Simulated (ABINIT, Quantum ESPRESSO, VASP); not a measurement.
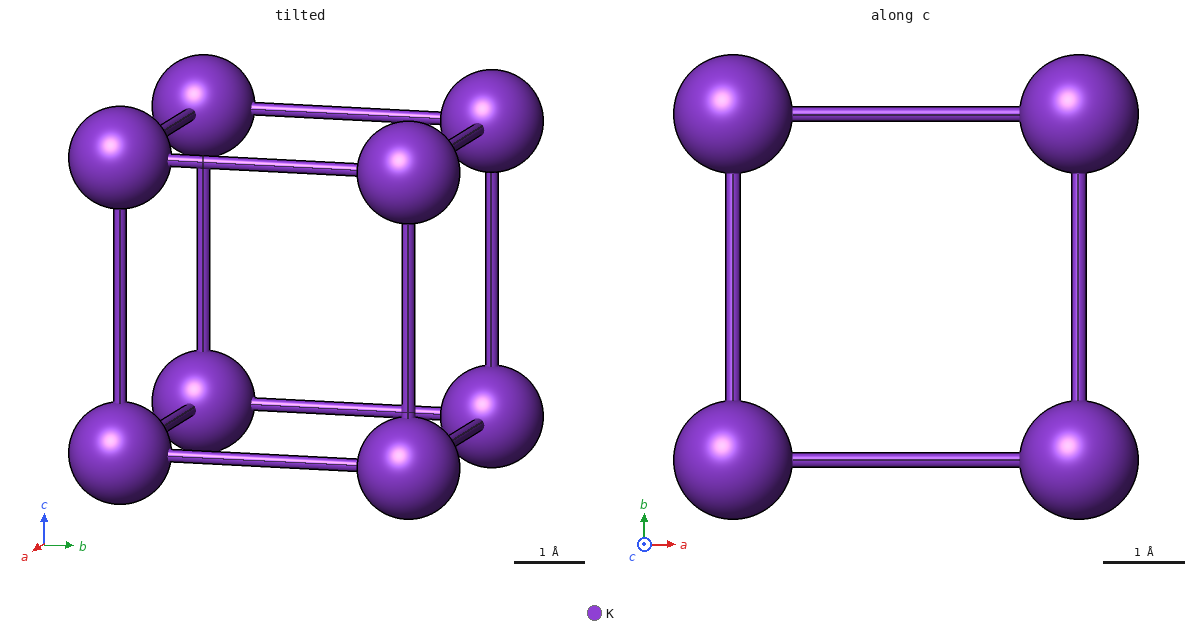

K, simple cubic (α-Po type), space group Pm-3m (No. 221), a = 4.310 Å, b = 4.310 Å, c = 4.310 Å, α = 90.00°, β = 90.00°, γ = 90.00° (80.09 Å³/atom). A ball-and-stick picture of a crystal structure, seen slightly off an axis and along the c axis. The wireframe shows the conventional unit cell. The cell is a structure listed in the Materials Project. This isn't the form of K at room conditions, which is bcc.

The cell was scaled uniformly, at fixed shape and fractional positions, in three programs or potential sets. Alike in all runs: functional PBE; k mesh 6 × 6 × 6 on the run's cell of 1 atom; occupations fermi-dirac, width 0.05 eV; no spin polarisation; no spin-orbit coupling.

Energies from VASP (PBE potentials, release 64 K_sv):

```tsv
volume (Å³/atom)	E − E(lowest point) (meV/atom)
75.282	1.82
76.884	0.59
78.486	0.01
80.087	0.00
81.689	0.51
83.291	1.52
84.893	2.96
```

**Fit a third-order Birch-Murnaghan equation of state to these points.**

V0 = 79.31 Å³/atom (a0 = 4.296 Å), B0 = 2.7 GPa and B0′ = 3.5. V0 lies 1.0 % below the volume of the cell as given.

The same fit in all programs:

| program | V0 (Å³/atom) | a0 (Å) | B0 (GPa) | B0′ |
| --- | --- | --- | --- | --- |
| VASP (PBE potentials, release 64 K_sv) | 79.31 | 4.296 | 2.7 | 3.5 |
| ABINIT (JTH PAW PBE v2.0) | ? | ? | ? | ? |
| Quantum ESPRESSO (SSSP 1.3 efficiency) | 79.21 | 4.295 | 2.7 | 3.7 |

**What does ABINIT (JTH PAW PBE v2.0) give?**

V0 = 79.27 Å³/atom, a0 = 4.296 Å, B0 = 2.8 GPa and B0′ = 4.2. The other rows span 79.21 to 79.31 Å³/atom and 2.7 to 2.7 GPa.

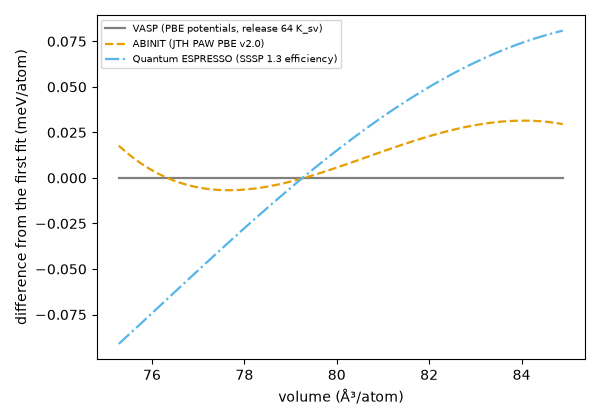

Each fitted curve, counted from its own minimum, less that of VASP (PBE potentials, release 64 K_sv). With one functional throughout, the spread comes from potentials, basis sets and numerical settings; B0′ is uncertain by a few tenths over so narrow a range.

Wall-clock times: PBE equation of state in Quantum ESPRESSO, 2.3 min on one thread of Arm Neoverse V2. Time covers all that its run computed. The hosts were shared, so times are rough. The version of Quantum ESPRESSO was 7.5.
